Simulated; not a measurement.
## Electronic structure of Al4ZnGa11N16 (cell charge +1, with a compensating background) (cell with a defect) in real space

The calculation's input:

```
crystal:
  lattice:
    - [-4.467627936, 4.467627936, 4.467627936]
    - [4.467627936, -4.467627936, 4.467627936]
    - [4.467627936, 4.467627936, -4.467627936]
  atoms:
    - { symbol: Al, position: [0.4986649053, 0.0012136266, 0.5] }
    - { symbol: Al, position: [0.0012136266, 0.4986649053, 0.5] }
    - { symbol: Al, position: [0.0013350947, 0.0013350947, 0.0025487213] }
    - { symbol: Al, position: [0.4987863734, 0.4987863734, -0.0025487213] }
    - { symbol: Zn, position: [0.75, 0.75, 0.5] }
    - { symbol: Ga, position: [0.25, 0.25, 0.5] }
    - { symbol: Ga, position: [0.25, 0.75, 0.0] }
    - { symbol: Ga, position: [0.75, 0.25, 0.0] }
    - { symbol: Ga, position: [0.2517443326, 0.5010182645, 0.250037677] }
    - { symbol: Ga, position: [0.7490194124, -0.0010182645, 0.2507260681] }
    - { symbol: Ga, position: [0.7509805876, 0.5017066557, 0.749962323] }
    - { symbol: Ga, position: [0.2482556674, -0.0017066557, 0.7492739319] }
    - { symbol: Ga, position: [0.5017066557, 0.7509805876, 0.749962323] }
    - { symbol: Ga, position: [-0.0017066557, 0.2482556674, 0.7492739319] }
    - { symbol: Ga, position: [-0.0010182645, 0.7490194124, 0.2507260681] }
    - { symbol: Ga, position: [0.5010182645, 0.2517443326, 0.250037677] }
    - { symbol: "N", position: [0.4999154713, 0.4999154713, 0.753069541] }
    - { symbol: "N", position: [0.0062644558, 0.0062644558, 0.7636668107] }
    - { symbol: "N", position: [1.000029032, 0.4993601583, 0.2546819666] }
    - { symbol: "N", position: [0.4993601583, 1.000029032, 0.2546819666] }
    - { symbol: "N", position: [0.4937355442, 0.7574023549, 0.5] }
    - { symbol: "N", position: [1.0000845287, 0.2531540697, 0.5] }
    - { symbol: "N", position: [0.0006398417, 0.7553218083, 0.0006688737] }
    - { symbol: "N", position: [0.499970968, 0.2546529347, 0.9993311263] }
    - { symbol: "N", position: [0.7574023549, 0.4937355442, 0.5] }
    - { symbol: "N", position: [0.2531540697, 1.0000845287, 0.5] }
    - { symbol: "N", position: [0.2546529347, 0.499970968, 0.9993311263] }
    - { symbol: "N", position: [0.7553218083, 0.0006398417, 0.0006688737] }
    - { symbol: "N", position: [0.2468459303, 0.2468459303, 0.246930459] }
    - { symbol: "N", position: [0.7425976451, 0.7425976451, 0.2363331893] }
    - { symbol: "N", position: [0.7446781917, 0.2453470653, 0.7453180334] }
    - { symbol: "N", position: [0.2453470653, 0.7446781917, 0.7453180334] }
  host:
    lattice:
      - [4.467627936, 0.0, 0.0]
      - [0.0, 4.467627936, 0.0]
      - [0.0, 0.0, 4.467627936]
    atoms:
      - { symbol: Al, position: [0.0, 0.0, 0.0] }
      - { symbol: Ga, position: [0.5, 0.5, 0.0] }
      - { symbol: Ga, position: [0.5, 0.0, 0.5] }
      - { symbol: Ga, position: [0.0, 0.5, 0.5] }
      - { symbol: "N", position: [0.7550309208, 0.7550309208, 0.2449690792] }
      - { symbol: "N", position: [0.7550309208, 0.2449690792, 0.7550309208] }
      - { symbol: "N", position: [0.2449690792, 0.7550309208, 0.7550309208] }
      - { symbol: "N", position: [0.2449690792, 0.2449690792, 0.2449690792] }
total_charge: 1
basis:
  ecutwfc: 420
  xc_grid: 2
kpoints:
  mp_grid: { grid: [2, 2, 2], shift: [0.5, 0.5, 0.5] }
hamiltonian:
  xc: pbesol
scf:
  occupations: { method: gaussian, width: 0.01 }
output:
  forces: true
  stress: false
  eigenvalues: true
  charged_corrections:
    defect_position: [0.75, 0.75, 0.5]
    epsilon: [[9.9239, 0.0, 0.0], [0.0, 9.9239, 0.0], [0.0, 0.0, 9.9239]]
  write_density: true
  write_potential: true
  elf: true
  volumetric_format: npy
relax:
  adjacent_minimum: "off"
  f_tol: 0.025
  max_steps: 45
```

Run with:

```sh
dft run input.yaml --threads 4 --pin off --max-ram 10240MiB --backend cpu --events-out ev --progress --plain --runs-dir out
```

All numbers below come from DFT PBEsol, scalar-relativistic, plane waves, PAW.

In a PAW calculation such maps are meaningful between the atoms, not at the nuclei.

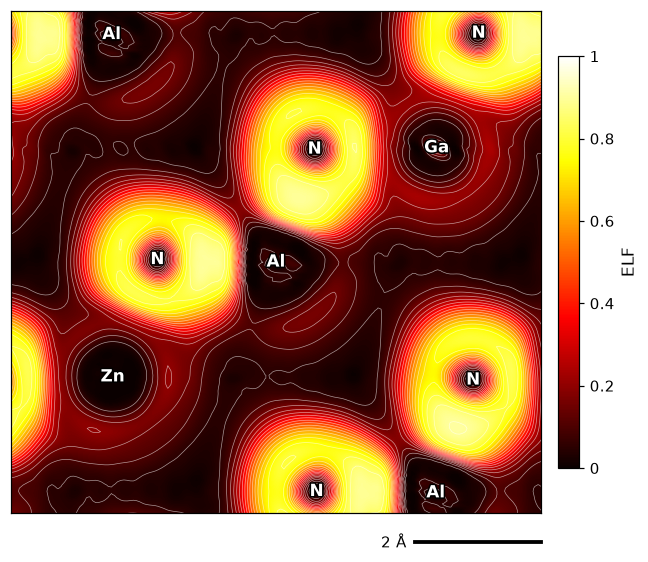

Figure 1. ELF on the (11̄0) plane of the calculation cell.

Read the bonding off the picture.

Answer.
- The plane passes through Al, Zn, Ga and N nuclei.
- Al–N (1.89 Å): the ELF peaks at about 0.90 between the atoms.
- Ga–N (1.94 Å): the ELF peaks at about 0.85 in the valence shell of N, 0.7 Å from its nucleus, and is about 0.45 at the midpoint.
- Zn–N (2.00 Å): the ELF peaks at about 0.80 in the valence shell of N, 0.6 Å from its nucleus, and is about 0.35 at the midpoint.

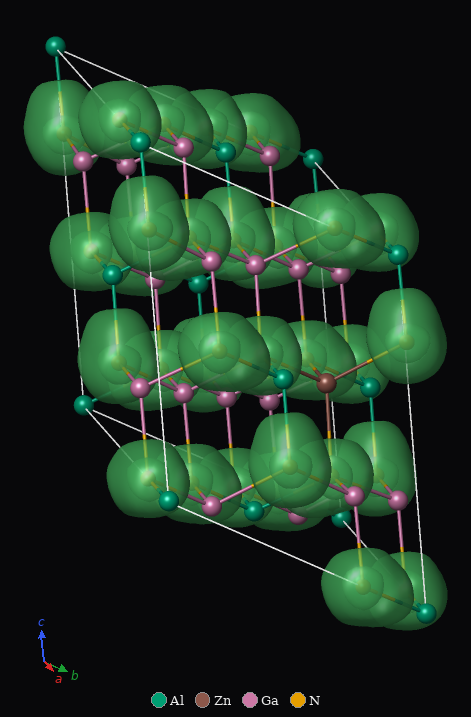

Figure 2. Isosurface of the ELF at 0.7 (green), seen slightly off an axis. Core shells and regions of very low density are left out. Sticks mark near contacts.

Identify the bonds, lone pairs and shells in this picture.

Answer. The ELF exceeds this value in 16 regions on N in which the atom's valence shell and bonds are merged, counted in one cell of 32 atoms. Regions shared between cells count once.

Metal or insulator at this level of theory?

Answer. It has no gap at the Fermi level at this level of theory.

Time and hardware: the PBEsol relaxation behind this (32 atoms in its input) took 20 s on 4 threads of virtual AMD Turin (Zen 5), with a peak memory of 1.2 GiB. The machine was shared with other jobs. The program was a development build.
